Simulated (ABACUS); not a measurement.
Electronic-structure run of Hf

The run: band-structure run of Hf (Im-3m, 1 atom in the cell). Method and program: Kohn-Sham DFT of a periodic cell, PBE, PseudoDojo NC SR 0.5 PBE standard, no spin polarisation (ABACUS 3.10.1).

The structure derives from an entry of the Crystallography Open Database. It belongs to a series of runs on one base structure; here: bands on the converged density.

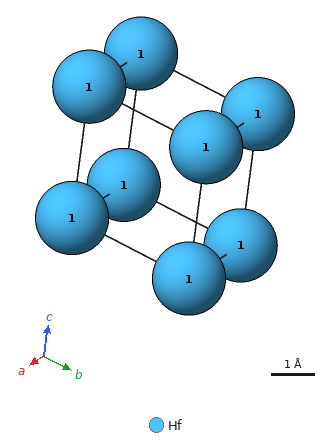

Figure 1. The structure (spheres-only view of the cell of the calculation, seen slightly off an axis; atoms are numbered from 1 in the order of the input).

### The input
```
INPUT_PARAMETERS
suffix              Hf
calculation         nscf
basis_type          lcao
pseudo_dir          ./
orbital_dir         ./
symmetry            -1
dft_functional      pbe
ecutwfc             100.0
pseudo_rcut         10
nspin               1
nbands              10
ks_solver           genelpa
smearing_method     fd
smearing_sigma      0.00367493
scf_thr             1e-07
scf_nmax            100
mixing_type         broyden
mixing_beta         0.7
init_chg            file
out_band            1
```

### File STRU
```
ATOMIC_SPECIES
Hf 178.4900 Hf.upf

NUMERICAL_ORBITAL
Hf_confined-atom_8au_2s1p1d.orb

LATTICE_CONSTANT
1.8897261246

LATTICE_VECTORS
-1.8050000000 1.8050000000 1.8050000000
1.8050000000 -1.8050000000 1.8050000000
1.8050000000 1.8050000000 -1.8050000000

ATOMIC_POSITIONS
Cartesian

Hf
0.0
1
0.0000000000 0.0000000000 0.0000000000 1 1 1
```

### File KPT
```
K_POINTS
8
Line
0.00000000 0.00000000 0.00000000 10 // G
0.50000000 -0.50000000 0.50000000 10 // H
0.00000000 0.00000000 0.50000000 10 // N
0.00000000 0.00000000 0.00000000 10 // G
0.25000000 0.25000000 0.25000000 10 // P
0.50000000 -0.50000000 0.50000000 1 // H
0.25000000 0.25000000 0.25000000 10 // P
0.00000000 0.00000000 0.50000000 1 // N
```

Machine: 4 threads of Intel Xeon (Granite Rapids), 16 GiB of memory available, shared host.

Command:
```bash
OMP_NUM_THREADS=1 mpirun -np 4 abacus > log
```

### The program's output
```
ABACUS v3.10.1

               Atomic-orbital Based Ab-initio Computation at UStc

 ------------------------------------------------------------------------------------

 READING GENERAL INFORMATION
                           global_out_dir = OUT.Hf/
                           global_in_card = INPUT
                               pseudo_dir = ./
                              orbital_dir = ./
                                    DSIZE = 4
                                    GSIZE = 1

 READING UNITCELL INFORMATION
                                    ntype = 1
                  lattice constant (Bohr) = 1.88973
              lattice constant (Angstrom) = 1

 READING ATOM TYPE 1
                               atom label = Hf
                      L=0, number of zeta = 2
                      L=1, number of zeta = 1
                      L=2, number of zeta = 1
             number of atom for this type = 1

                        TOTAL ATOM NUMBER = 1
CARTESIAN COORDINATES ( UNIT =       1.889726124600 Bohr ).
    atom                   x                   y                   z     mag                  vx                  vy                  vz
tauc_Hf1            0.0000000000        0.0000000000        0.0000000000  0.0000        0.0000000000        0.0000000000        0.0000000000

                          Volume (Bohr^3) = 158.741
                             Volume (A^3) = 23.5229

 Lattice vectors: (Cartesian coordinate: in unit of a_0)
               -1.805              +1.805              +1.805
               +1.805              -1.805              +1.805
               +1.805              +1.805              -1.805
 Reciprocal vectors: (Cartesian coordinate: in unit of 2 pi/a_0)
                   +0           +0.277008           +0.277008
            +0.277008                  +0           +0.277008
            +0.277008           +0.277008                  +0
 The esolver type has been set to : ksdft_lcao

                PAO radial cut off (Bohr) = 10

 Read in pseudopotential file is Hf.upf
                     pseudopotential type = NC
          exchange-correlation functional = PBE
                 nonlocal core correction = 1
                        valence electrons = 12
                                     lmax = 3
                           number of zeta = 4
                     number of projectors = 8
                           L of projector = 0
                           L of projector = 0
                           L of projector = 1
                           L of projector = 1
                           L of projector = 2
                           L of projector = 2
                           L of projector = 3
                           L of projector = 3
     initial pseudo atomic orbital number = 10

 SETUP THE ELECTRONS NUMBER
            electron number of element Hf = 12
      total electron number of element Hf = 12
            AUTOSET number of electrons:  = 12
                           occupied bands = 6
                                   NLOCAL = 10
                                   NBANDS = 10
                                   NBANDS = 10
                                   NLOCAL = 10

%%%%%%%%%%%%%%%%%%%%%%%%%%%%%%%%%%%%%%%%%%%%%%%%%%%%%%%%%%%%%%%%%%%%%%%%%%%%%%%%%%%%%%%%%%%%%%%%%%%%%%%%%%
 Warning: the number of valence electrons in pseudopotential > 4 for Hf: [Xe] 4f14 5d2 6s2
 Pseudopotentials with additional electrons can yield (more) accurate outcomes, but may be less efficient.
 If you're confident that your chosen pseudopotential is appropriate, you can safely ignore this warning.
%%%%%%%%%%%%%%%%%%%%%%%%%%%%%%%%%%%%%%%%%%%%%%%%%%%%%%%%%%%%%%%%%%%%%%%%%%%%%%%%%%%%%%%%%%%%%%%%%%%%%%%%%%

 SETUP THE PLANE WAVE BASIS
 energy cutoff for charge/potential (unit:Ry) = 400
            fft grid for charge/potential = [ 40, 40, 40 ]
                        fft grid division = [ 5, 5, 5 ]
        big fft grid for charge/potential = [ 8, 8, 8 ]
                                     nbxx = 128
                                     nrxx = 16000

 SETUP PLANE WAVES FOR CHARGE/POTENTIAL
                    number of plane waves = 21457
                         number of sticks = 1043

 PARALLEL PW FOR CHARGE/POTENTIAL
     PROC   COLUMNS(POT)             PW
        1            261           5365
        2            261           5365
        3            260           5363
        4            261           5364
 --------------- sum -------------------
        4           1043          21457
                            number of |g| = 213
                                  max |g| = 36.0648
                                  min |g| = 0.153467

----------- Double Check Mixing Parameters Begin ------------
mixing_type: broyden
mixing_beta: 0.7
mixing_gg0: 1
mixing_gg0_min: 0.1
mixing_ndim: 8
----------- Double Check Mixing Parameters End ------------

 SETUP K-POINTS
                                    nspin = 1
                                   nkstot = 62
K-POINTS DIRECT COORDINATES
 KPOINTS    DIRECT_X    DIRECT_Y    DIRECT_Z  WEIGHT
       1  0.00000000  0.00000000  0.00000000  1.0000
       2  0.05000000 -0.05000000  0.05000000  1.0000
       3  0.10000000 -0.10000000  0.10000000  1.0000
       4  0.15000000 -0.15000000  0.15000000  1.0000
       5  0.20000000 -0.20000000  0.20000000  1.0000
       6  0.25000000 -0.25000000  0.25000000  1.0000
       7  0.30000000 -0.30000000  0.30000000  1.0000
       8  0.35000000 -0.35000000  0.35000000  1.0000
       9  0.40000000 -0.40000000  0.40000000  1.0000
      10  0.45000000 -0.45000000  0.45000000  1.0000
      11  0.50000000 -0.50000000  0.50000000  1.0000
      12  0.45000000 -0.45000000  0.50000000  1.0000
      13  0.40000000 -0.40000000  0.50000000  1.0000
      14  0.35000000 -0.35000000  0.50000000  1.0000
      15  0.30000000 -0.30000000  0.50000000  1.0000
      16  0.25000000 -0.25000000  0.50000000  1.0000
      17  0.20000000 -0.20000000  0.50000000  1.0000
      18  0.15000000 -0.15000000  0.50000000  1.0000
      19  0.10000000 -0.10000000  0.50000000  1.0000
      20  0.05000000 -0.05000000  0.50000000  1.0000
      21  0.00000000  0.00000000  0.50000000  1.0000
      22  0.00000000  0.00000000  0.45000000  1.0000
      23  0.00000000  0.00000000  0.40000000  1.0000
      24  0.00000000  0.00000000  0.35000000  1.0000
      25  0.00000000  0.00000000  0.30000000  1.0000
      26  0.00000000  0.00000000  0.25000000  1.0000
      27  0.00000000  0.00000000  0.20000000  1.0000
      28  0.00000000  0.00000000  0.15000000  1.0000
      29  0.00000000  0.00000000  0.10000000  1.0000
      30  0.00000000  0.00000000  0.05000000  1.0000
[... 32 further k points ...]

           k-point number in this process = 62
       minimum distributed K point number = 62

[... K-POINTS CARTESIAN COORDINATES: 62 rows ...]

[... K-POINTS DIRECT COORDINATES: 62 rows ...]

 SETUP PLANE WAVES FOR WAVE FUNCTIONS
     energy cutoff for wavefunc (unit:Ry) = 100
              fft grid for wave functions = [ 40, 40, 40 ]
                    number of plane waves = 3511
                         number of sticks = 311

 PARALLEL PW FOR WAVE FUNCTIONS
     PROC   COLUMNS(POT)             PW
        1             77            877
        2             78            878
        3             78            878
        4             78            878
 --------------- sum -------------------
        4            311           3511

 SET NONLOCAL PSEUDOPOTENTIAL PROJECTORS
 max number of nonlocal projetors among all species is 8

 -------------------------------------------
 NONSELF-CONSISTENT
 -------------------------------------------

 SETUP SEARCHING RADIUS FOR PROGRAM TO SEARCH ADJACENT ATOMS
                  longest orb rcut (Bohr) = 8
   longest nonlocal projector rcut (Bohr) = 2.46
                     search radius (Bohr) = 20.9
              searching radius is (Bohr)) = 20.9
         searching radius unit is (Bohr)) = 1.89
                         PeriodicBoundary = 1
                        Radius(unit:lat0) = 11.1
                                   glayer = [ 6, 6, 6 ]
                             glayer_minus = [ 5, 5, 5 ]

Find the coordinate range of the input atom(unit:lat0).
                                  min_tau = [ -27.1, -27.1, -27.1 ]
                                  max_tau = [ 27.1, 27.1, 27.1 ]
                                BoxNumber = [ 11, 11, 11 ]

 SETUP EXTENDED REAL SPACE GRID FOR GRID INTEGRATION
                          real space grid = [ 40, 40, 40 ]
                 big cell numbers in grid = [ 8, 8, 8 ]
             meshcell numbers in big cell = [ 5, 5, 5 ]
                        extended fft grid = [ 14, 14, 14 ]
                dimension of extened grid = [ 37, 37, 37 ]
                            UnitCellTotal = 125
              Atom number in sub-FFT-grid = 1
    Local orbitals number in sub-FFT-grid = 10
                                ParaV.nnr = 3725
                                 init_chg = file
 try to read charge from file
 Read in the charge density: OUT.Hf//Hf-CHARGE-DENSITY.restart

 LCAO ALGORITHM --------------- ION=   1  ELEC=   1--------------------------------
[... levels at 62 k points of this process ...]

 Density error is 0.00000000000
----------------------------------------------------------
     Energy           Rydberg                 eV
----------------------------------------------------------
 E_KohnSham     -112.8199155399      -1534.9936992215
 E_KS(sigma->0) -112.8196520848      -1534.9901147303
 E_Harris       -112.8199155399      -1534.9936992215
 E_band         -10.5061854735       -142.9439866842
 E_one_elec     -22.6700020992       -308.4412022215
 E_Hartree      15.2356824494        207.2920942299
 E_xc           -28.5664776891       -388.6668683610
 E_Ewald        -76.8185912907       -1045.1705538865
 E_entropy(-TS) -0.0005269103        -0.0071689824
 E_descf        0.0000000000         0.0000000000
 E_exx          0.0000000000         0.0000000000
 E_Fermi        1.0423693676         14.1821628197
----------------------------------------------------------

 charge density convergence is achieved
 final etot is -1534.9936992 eV
 EFERMI = 14.182162820 eV

 STATE ENERGY(eV) AND OCCUPATIONS    NSPIN == 1
 1/62 kpoint (Cartesian) = 0.0000 0.0000 0.0000 (662 pws)
       1       -47.2791      0.0322581
       2       -15.6823      0.0322581
       3       -15.6823      0.0322581
       4       -15.6823      0.0322581
       5        6.65513      0.0322581
       6        15.3622    1.81538e-12
       7        15.3622    1.81538e-12
       8        15.3622    1.81538e-12
       9        18.1177    2.11455e-36
      10        18.1177    2.11455e-36

 2/62 kpoint (Cartesian) = 0.0000 0.027701 0.0000 (673 pws)
       1       -47.2763      0.0322581
       2       -15.7084      0.0322581
       3       -15.6942      0.0322581
       4       -15.6942      0.0322581
       5        6.83031      0.0322581
       6        15.3281    3.59014e-12
       7        15.3281    3.59014e-12
       8        15.4572    2.71264e-13
       9        17.8378    5.70507e-34
      10        18.2268    2.38371e-37

 3/62 kpoint (Cartesian) = 0.0000 0.055402 0.0000 (672 pws)
       1       -47.2684      0.0322581
       2       -15.7800      0.0322581
       3       -15.7292      0.0322581
       4       -15.7292      0.0322581
       5        7.34035      0.0322581
       6        15.2617    1.35352e-11
       7        15.2617    1.35352e-11
       8        15.7400    9.48926e-16
       9        17.0795    2.20122e-27
      10        18.5161    7.32294e-40

 4/62 kpoint (Cartesian) = 0.0000 0.083102 0.0000 (670 pws)
       1       -47.2563      0.0322581
       2       -15.8791      0.0322581
       3       -15.7840      0.0322581
       4       -15.7840      0.0322581
       5        8.14110      0.0322581
       6        15.2487    1.75822e-11
       7        15.2487    1.75822e-11
       8        16.0352    2.59010e-18
       9        16.2021    9.20426e-20
      10        18.8523    8.79800e-43

 5/62 kpoint (Cartesian) = 0.0000 0.11080 0.0000 (671 pws)
       1       -47.2415      0.0322581
       2       -15.9835      0.0322581
       3       -15.8539      0.0322581
       4       -15.8539      0.0322581
       5        9.16185      0.0322581
       6        14.9075    1.61451e-08
       7        15.3841    1.17149e-12
       8        15.3841    1.17149e-12
       9        16.8248    3.59224e-25
      10        18.9936    5.21054e-44

 6/62 kpoint (Cartesian) = 0.0000 0.13850 0.0000 (675 pws)
       1       -47.2258      0.0322581
       2       -16.0739      0.0322581
       3       -15.9320      0.0322581
       4       -15.9320      0.0322581
       5        10.2890      0.0322581
       6        13.8444      0.0322205
       7        15.7516    7.52669e-16
       8        15.7516    7.52669e-16
       9        17.5730    1.13746e-31
      10        18.7432    7.79054e-42

[... levels at 56 further k points ...]

 --------------------------------------------
 !FINAL_ETOT_IS -1534.993699221502 eV
 --------------------------------------------

 Output bands in file: OUT.Hf/BANDS_1.dat
```

### Standard output
```
ABACUS v3.10.1

               Atomic-orbital Based Ab-initio Computation at UStc

%%%%%%%%%%%%%%%%%%%%%%%%%%%%%%%%%%%%%%%%%%%%%%%%%%%%%%%%%%%%%%%%%%%%%%%%%%%%%%%%%%%%%%%%%%%%%%%%%%%%%%%%%
 Warning: the number of valence electrons in pseudopotential > 4 for Hf: [Xe] 4f14 5d2 6s2
 Pseudopotentials with additional electrons can yield (more) accurate outcomes, but may be less efficient.
 If you're confident that your chosen pseudopotential is appropriate, you can safely ignore this warning.
%%%%%%%%%%%%%%%%%%%%%%%%%%%%%%%%%%%%%%%%%%%%%%%%%%%%%%%%%%%%%%%%%%%%%%%%%%%%%%%%%%%%%%%%%%%%%%%%%%%%%%%%%

 UNIFORM GRID DIM        : 40 * 40 * 40
 UNIFORM GRID DIM(BIG)   : 8 * 8 * 8
 ---------------------------------------------------------
 ---------------------------------------------------------
 SPIN    KPOINTS         PROCESSORS  THREADS     NBASE
 1       62              4           4           10
 ---------------------------------------------------------
 Use Systematically Improvable Atomic bases
 ---------------------------------------------------------
 ELEMENT ORBITALS        NBASE       NATOM       XC
 Hf      2s1p1d-8au      10          1
 ---------------------------------------------------------
 Initial plane wave basis and FFT box
 ---------------------------------------------------------
 -------------------------------------------
 NONSELF-CONSISTENT :
 -------------------------------------------
 START CHARGE      : file
 ITER       ETOT/eV          EDIFF/eV         DRHO     TIME/s
 GE1     -1.53499370e+03   0.00000000e+00   0.0000e+00   0.15
```

### Summary

```tsv
quantity	value
outcome	converged
space group (tolerance 0.01 Å)	Im-3m (229)
electrons treated	12
Fermi energy of the self-consistent step	14.114 eV
wall time	0.59 s (CPU time 1.8 s)
peak memory	0.4 GiB
```

Settings noted for this run: bands on the converged density. The settings depart from the standard set-up of this series, which can bear on the numbers. Points of doubt noted for this run: home made orbitals. Spin–orbit coupling is left out, which matters for Hf.
